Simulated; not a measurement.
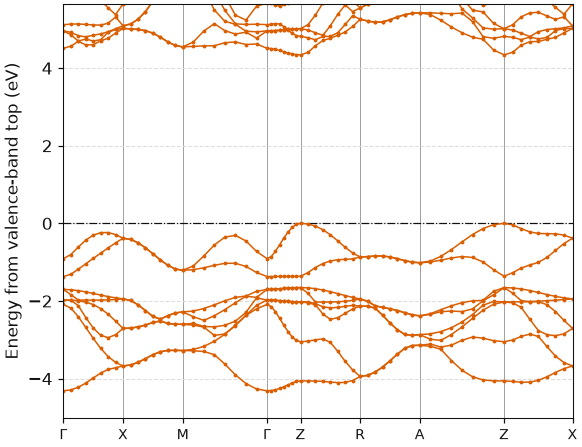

Band structure. Energies are counted from the top of the valence band. The path runs straight from each named point to the next.

### Which system does the plot belong to?
A. CaHCl, space group P4/nmm, 6 atoms in the cell; PBE
B. TiOs, space group Pm-3m, 2 atoms in the cell; LDA
C. SrN₂, space group I4/mmm (No. 139), 3 atoms in the cell; PBE
D. ScAs, space group Fm-3m, 2 atoms in the cell; LDA

A. The bands leave a gap. The gap along this path is 4.34 eV and direct: both edges lie at Z. The top valence level at Z is a single band, not degenerate (spin aside). The top valence band spans 1.2 eV and the lowest conduction band 1.1 eV. A primitive tetragonal lattice: the path Γ–X–M–Γ–Z–R–A–Z–X runs through the special points of its Brillouin zone.

Method: DFT, PBE, all-electron PAW with datasets made for the crystal, scalar-relativistic, no spin polarisation, 6×6×4 k mesh, 240 eV cutoff.

The atoms aren't at rest in this cell (largest force 1.1 eV/Å), so the relaxed material can differ.

Cost: 4 timed runs behind this (inputs of 2 to 6 atoms) took 3.7 to 71 s of wall time each, on 1 to 2 threads (processor not recorded). The program was a development build.
